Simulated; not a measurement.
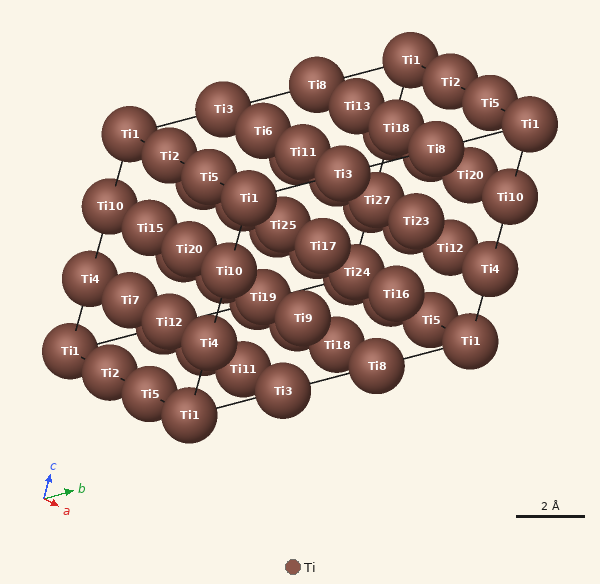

The structure (spheres-only view of the cell of the calculation, seen slightly off an axis; atoms are numbered from 1 in the order of the input). An atom can appear more than once, as a periodic image.

**Ti: a changed input and its effect**

System: Ti (Fm-3m, 27 atoms in the cell, total charge −1).
Method of run 1: DFT, PBE, plane waves, PAW, no spin polarisation.

The structure derives from an entry of the Crystallography Open Database. Text and figures count atoms from 1; the logs count them from 0 in places.

**Input, run 1**
```yaml
crystal:
  lattice:
    - [-6.1680525686, 6.1680525686, 0.0]
    - [-6.1680525686, 0.0, 6.1680525686]
    - [0.0, 6.1680525686, 6.1680525686]
  atoms:
    - { symbol: Ti, position: [0.0, 0.0, 0.0] }
    - { symbol: Ti, position: [0.3333333333, 0.0, 0.0] }
    - { symbol: Ti, position: [0.0, 0.3333333333, 0.0] }
    - { symbol: Ti, position: [0.0, 0.0, 0.3333333333] }
    - { symbol: Ti, position: [0.6666666667, 0.0, 0.0] }
    - { symbol: Ti, position: [0.3333333333, 0.3333333333, 0.0] }
    - { symbol: Ti, position: [0.3333333333, 0.0, 0.3333333333] }
    - { symbol: Ti, position: [0.0, 0.6666666667, 0.0] }
    - { symbol: Ti, position: [0.0, 0.3333333333, 0.3333333333] }
    - { symbol: Ti, position: [0.0, 0.0, 0.6666666667] }
    - { symbol: Ti, position: [0.6666666667, 0.3333333333, 0.0] }
    - { symbol: Ti, position: [0.6666666667, 0.0, 0.3333333333] }
    - { symbol: Ti, position: [0.3333333333, 0.6666666667, 0.0] }
    - { symbol: Ti, position: [0.3333333333, 0.3333333333, 0.3333333333] }
    - { symbol: Ti, position: [0.3333333333, 0.0, 0.6666666667] }
    - { symbol: Ti, position: [0.0, 0.6666666667, 0.3333333333] }
    - { symbol: Ti, position: [0.0, 0.3333333333, 0.6666666667] }
    - { symbol: Ti, position: [0.6666666667, 0.6666666667, 0.0] }
    - { symbol: Ti, position: [0.6666666667, 0.3333333333, 0.3333333333] }
    - { symbol: Ti, position: [0.6666666667, 0.0, 0.6666666667] }
    - { symbol: Ti, position: [0.3333333333, 0.6666666667, 0.3333333333] }
    - { symbol: Ti, position: [0.3333333333, 0.3333333333, 0.6666666667] }
    - { symbol: Ti, position: [0.0, 0.6666666667, 0.6666666667] }
    - { symbol: Ti, position: [0.6666666667, 0.6666666667, 0.3333333333] }
    - { symbol: Ti, position: [0.6666666667, 0.3333333333, 0.6666666667] }
    - { symbol: Ti, position: [0.3333333333, 0.6666666667, 0.6666666667] }
    - { symbol: Ti, position: [0.6666666667, 0.6666666667, 0.6666666667] }
basis:
  ecutwfc: 420
  xc_grid: 2
kpoints:
  mp_grid: { grid: [4, 4, 4], shift: [0.0, 0.0, 0.0] }
hamiltonian:
  xc: pbe
scf:
  occupations: { method: gaussian, width: 0.1 }
output:
  forces: true
  eigenvalues: true
  stress: true
total_charge: -1
```

Launched with:
```bash
dft run input.yaml --threads 4 --pin off --max-ram 10240MiB --backend cpu --events-out ev --progress --plain --runs-dir out
```

Hardware: 4 threads of Intel Xeon (Granite Rapids), 32 GiB of memory available, shared host.

**Output, shortened to warnings, some set-up lines, iterations and results (run 1)**
```
Basis set: ecut = 420 eV, 9257 PW (Γ), exchange–correlation on 120×120×120 points (8 copies of the dense FFT grid, shifted against one another)
Symmetry: 1296 space group operations
k-points: 8 of 64
Initial density: superposition of atomic densities (neutral atoms scaled as one to the charged cell's electrons: chi_scale 0, normalization atom), corrected by the library's trained network
[...]
SCF iter   1: F=—  HF=-67476.430746 eV  |F-HF|=—  |Δ(HF+E_count)|=         —  Δρ=1.04e-2  dr2=4.82e-1  ethr=1.77e-3  ⟨swp⟩=5.4  Hψ=5875  notcnv=0
SCF iter   2: F=—  HF=-67476.282839 eV  |F-HF|=—  |Δ(HF+E_count)|=   1.48e-1  Δρ=4.25e-3  dr2=8.93e-2  ethr=1.48e-4  ⟨swp⟩=2.0  Hψ=2359  notcnv=0  defer=66
SCF iter   3: F=—  HF=-67476.261386 eV  |F-HF|=—  |Δ(HF+E_count)|=   2.15e-2  Δρ=5.33e-4  dr2=8.40e-4  ethr=2.75e-5  ⟨swp⟩=2.2  Hψ=2211  notcnv=0  defer=66
SCF iter   4: F=—  HF=-67476.262174 eV  |F-HF|=—  |Δ(HF+E_count)|=   7.89e-4  Δρ=1.07e-4  dr2=3.72e-5  ethr=2.58e-7  ⟨swp⟩=3.4  Hψ=3351  notcnv=0  defer=65
SCF iter   5: F=—  HF=-67476.262162 eV  |F-HF|=—  |Δ(HF+E_count)|=   1.22e-5  Δρ=2.70e-5  dr2=2.61e-6  ethr=1.14e-8  ⟨swp⟩=2.0  Hψ=1911  notcnv=0  defer=65
SCF iter   6: F=—  HF=-67476.262162 eV  |F-HF|=—  |Δ(HF+E_count)|=   1.53e-7  Δρ=6.31e-6  dr2=1.94e-7  ethr=8.02e-10  ⟨swp⟩=2.1  Hψ=1883  notcnv=0  defer=65
SCF iter   7: F=-67476.262162 eV  HF=-67476.262162 eV  |F-HF|=7.28e-11  |Δ(HF+E_count)|=   4.13e-8  Δρ=9.85e-7  dr2=3.44e-9  ethr=3.08e-11  ⟨swp⟩=10.0  Hψ=5412  notcnv=0
SCF 1 converged in 7 iterations: F = -67476.262162 eV  dr2 = 3.44e-9
SCF converged after 7 iterations
Free energy (F): -67476.262162 eV
Harris-Foulkes:  -67476.262162 eV  (|F-HF|=7.28e-11)
Internal energy: -67475.986341 eV  (E = F + TS)
E sigma→0 (E₀):  -67476.124251 eV
Entropy (-TS):   -0.275821 eV (-10.216 meV/atom)
Fermi energy:    13.272224 eV
--- Per-component energies (eV) ---
  E_band       = -4230.476928
  E_kinetic    = 7375.768740
  E_local      = -21962.467431  (includes V_loc(G=0)·N_el)
  E_nonlocal   = 224.180108
  E_hartree    = 9028.605269
  E_xc         = -2640.582322
  E_vxc        = -3304.132369  (∫ρ·V_xc dr)
  E_paw        = -28289.786009  (= ΣΔE_a)
  E_vpaw       = -4621.031995  (= ΣTr[D̂ρ^β])
  E_aug_tail   = 0.002815  (compensation charges beyond the density's cutoff)
  E_ewald      = -31211.707510
  E_smearing   = -0.275821  (= −TS)
  E_closure    = -0.000000  (closes the sum)
  E_deformation_potential = -22.527235  (in the stress; not in F)
  Σ components = -67476.262162   (vs F -67476.262162, Δ=0.00e0)
--- Forces (eV/Å), atoms counted from 1 ---
  atom   1  Ti     0.00000000     0.00000000    -0.00000000
  atom   2  Ti     0.00000000     0.00000000     0.00000000
  atom   3  Ti     0.00000000     0.00000000    -0.00000000
  atom   4  Ti    -0.00000000    -0.00000000    -0.00000000
  atom   5  Ti    -0.00000000    -0.00000000    -0.00000000
  atom   6  Ti     0.00000000     0.00000000     0.00000000
  atom   7  Ti    -0.00000000    -0.00000000    -0.00000000
  atom   8  Ti    -0.00000000    -0.00000000    -0.00000000
  atom   9  Ti     0.00000000     0.00000000    -0.00000000
  atom  10  Ti    -0.00000000     0.00000000     0.00000000
  atom  11  Ti     0.00000000    -0.00000000    -0.00000000
  atom  12  Ti     0.00000000     0.00000000    -0.00000000
  atom  13  Ti    -0.00000000    -0.00000000     0.00000000
  atom  14  Ti     0.00000000     0.00000000     0.00000000
  atom  15  Ti    -0.00000000     0.00000000     0.00000000
  atom  16  Ti    -0.00000000    -0.00000000    -0.00000000
  atom  17  Ti    -0.00000000     0.00000000     0.00000000
  atom  18  Ti     0.00000000    -0.00000000     0.00000000
  atom  19  Ti    -0.00000000    -0.00000000    -0.00000000
  atom  20  Ti     0.00000000     0.00000000    -0.00000000
  atom  21  Ti    -0.00000000    -0.00000000     0.00000000
  atom  22  Ti     0.00000000     0.00000000    -0.00000000
  atom  23  Ti    -0.00000000    -0.00000000    -0.00000000
  atom  24  Ti    -0.00000000    -0.00000000    -0.00000000
  atom  25  Ti    -0.00000000     0.00000000     0.00000000
  atom  26  Ti    -0.00000000     0.00000000     0.00000000
  atom  27  Ti    -0.00000000    -0.00000000    -0.00000000
  max |Σ_I F_I| component: 1.85e-25 eV/Å
--- Stress (GPa, compression-positive) ---
[...]
```

For run 2 the input was changed thus:
```diff
-total_charge: -1
+  write_density: true
+  write_potential: true
+  elf: true
+  volumetric_format: npy
```

How does run 2 compare with run 1?

The total energies belong to different systems, so their difference says nothing on which is more stable or more accurate. The pressure goes from −2.27 to 0.05 GPa. A charged cell is computed with a uniform neutralising background, so its energy and pressure depend on the cell and aren't those of a real crystal. The SCF takes 6 iterations against 7.

**Output, shortened to warnings, some set-up lines, iterations and results (run 2)**
```
Basis set: ecut = 420 eV, 9257 PW (Γ), exchange–correlation on 120×120×120 points (8 copies of the dense FFT grid, shifted against one another)
Symmetry: 1296 space group operations
k-points: 8 of 64
Initial density: superposition of atomic densities (neutral atoms: chi_scale 0, normalization atom), corrected by the library's trained network
[...]
SCF iter   1: F=—  HF=-67489.529736 eV  |F-HF|=—  |Δ(HF+E_count)|=         —  Δρ=2.22e-3  dr2=6.70e-3  ethr=1.77e-3  ⟨swp⟩=5.2  Hψ=5844  notcnv=0
SCF iter   2: F=—  HF=-67489.524754 eV  |F-HF|=—  |Δ(HF+E_count)|=   4.98e-3  Δρ=1.30e-3  dr2=3.78e-3  ethr=2.07e-6  ⟨swp⟩=2.6  Hψ=3367  notcnv=0  defer=2
SCF iter   3: F=—  HF=-67489.528016 eV  |F-HF|=—  |Δ(HF+E_count)|=   3.26e-3  Δρ=3.74e-4  dr2=3.90e-4  ethr=1.17e-6  ⟨swp⟩=2.0  Hψ=2569  notcnv=0  defer=2
SCF iter   4: F=—  HF=-67489.527908 eV  |F-HF|=—  |Δ(HF+E_count)|=   1.08e-4  Δρ=1.43e-4  dr2=6.36e-5  ethr=1.20e-7  ⟨swp⟩=3.5  Hψ=3326  notcnv=0  defer=2
SCF iter   5: F=—  HF=-67489.527904 eV  |F-HF|=—  |Δ(HF+E_count)|=   3.36e-6  Δρ=3.60e-5  dr2=5.15e-6  ethr=1.96e-8  ⟨swp⟩=2.5  Hψ=2387  notcnv=0  defer=2
SCF iter   6: F=-67489.527904 eV  HF=-67489.527904 eV  |F-HF|=2.39e-9  |Δ(HF+E_count)|=   7.52e-7  Δρ=5.07e-6  dr2=9.90e-8  ethr=3.09e-11  ⟨swp⟩=11.9  Hψ=10384  notcnv=0
SCF 1 converged in 6 iterations: F = -67489.527904 eV  dr2 = 9.90e-8
SCF converged after 6 iterations
Free energy (F): -67489.527904 eV
Harris-Foulkes:  -67489.527904 eV  (|F-HF|=2.39e-9)
Internal energy: -67489.253869 eV  (E = F + TS)
E sigma→0 (E₀):  -67489.390886 eV
Entropy (-TS):   -0.274035 eV (-10.149 meV/atom)
Fermi energy:    13.259295 eV
--- Per-component energies (eV) ---
  E_band       = -4247.339910
  E_kinetic    = 7356.978866
  E_local      = -21957.932716  (includes V_loc(G=0)·N_el)
  E_nonlocal   = 219.668458
  E_hartree    = 9020.251629
  E_xc         = -2630.865520
  E_vxc        = -3291.329066  (∫ρ·V_xc dr)
  E_paw        = -28285.649888  (= ΣΔE_a)
  E_vpaw       = -4615.238570  (= ΣTr[D̂ρ^β])
  E_aug_tail   = 0.002812  (compensation charges beyond the density's cutoff)
  E_ewald      = -31211.707510
  E_smearing   = -0.274035  (= −TS)
  E_closure    = 0.000000  (closes the sum)
  Σ components = -67489.527904   (vs F -67489.527904, Δ=0.00e0)
--- Forces (eV/Å), atoms counted from 1 ---
  atom   1  Ti     0.00000000     0.00000000     0.00000000
  atom   2  Ti     0.00000000     0.00000000     0.00000000
  atom   3  Ti    -0.00000000    -0.00000000     0.00000000
  atom   4  Ti    -0.00000000     0.00000000     0.00000000
  atom   5  Ti    -0.00000000     0.00000000     0.00000000
  atom   6  Ti    -0.00000000     0.00000000     0.00000000
  atom   7  Ti     0.00000000    -0.00000000     0.00000000
  atom   8  Ti     0.00000000    -0.00000000    -0.00000000
  atom   9  Ti     0.00000000    -0.00000000     0.00000000
  atom  10  Ti    -0.00000000     0.00000000     0.00000000
  atom  11  Ti     0.00000000     0.00000000     0.00000000
  atom  12  Ti    -0.00000000     0.00000000     0.00000000
  atom  13  Ti    -0.00000000    -0.00000000     0.00000000
  atom  14  Ti    -0.00000000    -0.00000000    -0.00000000
  atom  15  Ti    -0.00000000     0.00000000    -0.00000000
  atom  16  Ti     0.00000000    -0.00000000    -0.00000000
  atom  17  Ti    -0.00000000    -0.00000000    -0.00000000
  atom  18  Ti    -0.00000000    -0.00000000     0.00000000
  atom  19  Ti     0.00000000     0.00000000     0.00000000
  atom  20  Ti     0.00000000     0.00000000     0.00000000
  atom  21  Ti     0.00000000    -0.00000000    -0.00000000
  atom  22  Ti    -0.00000000    -0.00000000    -0.00000000
  atom  23  Ti     0.00000000    -0.00000000    -0.00000000
  atom  24  Ti     0.00000000    -0.00000000     0.00000000
  atom  25  Ti    -0.00000000     0.00000000    -0.00000000
  atom  26  Ti     0.00000000    -0.00000000     0.00000000
  atom  27  Ti     0.00000000    -0.00000000     0.00000000
  max |Σ_I F_I| component: 2.30e-27 eV/Å
--- Stress (GPa, compression-positive) ---
        0.047771      -0.000000       0.000000
        0.000000       0.047771      -0.000000
[...]
```

**The two runs side by side**

| quantity | run 1 | run 2 |
| --- | --- | --- |
| outcome | converged | converged |
| free energy per atom (eV) | −2499.1208 | −2499.6121 |
| energy per atom, smearing taken to zero (eV) | −2499.1157 | −2499.6071 |
| gap on the mesh (eV) | 0.00 | 0.00 |
| pressure (GPa) | −2.27 | 0.05 |
| largest force (eV/Å) | 0.000 | 0.000 |
| SCF iterations | 7 | 6 |
| irreducible k-points | 8 | 8 |
| plane waves at Γ | 9257 | 9257 |
| wall time (shared host) | 7 s | 9.1 s |

For run 1: The cell is charged and computed with a neutralising background, so its energy and pressure depend on the cell and aren't those of a real crystal.
